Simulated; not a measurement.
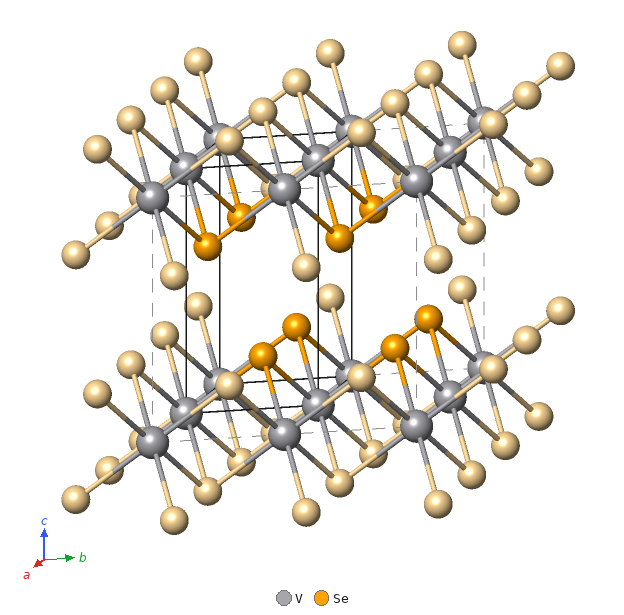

Structure drawing (ball-and-stick), viewed slightly off an axis. One conventional unit cell is drawn solid; the view covers 2×2×1 cells. Atoms just outside the outline that bond to atoms inside are added, in fainter colours. Cell: a = 3.355 Å, b = 3.355 Å, c = 6.134 Å, α = 90.00°, β = 90.00°, γ = 120.00°.

Describe the arrangement of the atoms.

- The compound is VSe$_{2}$.
- The structure has P-3m1 (No. 164) symmetry and a primitive hexagonal lattice.
- Among the common structure types it is cadmium iodide (CdI₂, 1T) type.
- The cell holds 3 atoms (1 V, 2 Se), Z = 1.
- V bonds to six Se in an octahedral arrangement at about 2.5 Å. The coordination shell of Se holds three V in a trigonal pyramidal arrangement at about 2.5 Å. Some metal-metal contacts may not be counted.
- The contacts within bonding distance build VSe2 layers parallel to (001).

The starting point was a structure as deposited in the Crystallography Open Database. Earlier steps of the study may have refined or changed the cell and positions. It was the input of a calculation with the program.

The run behind this (3 atoms in its input) needed 1.8 min on one thread (processor not recorded). The program was a development build.
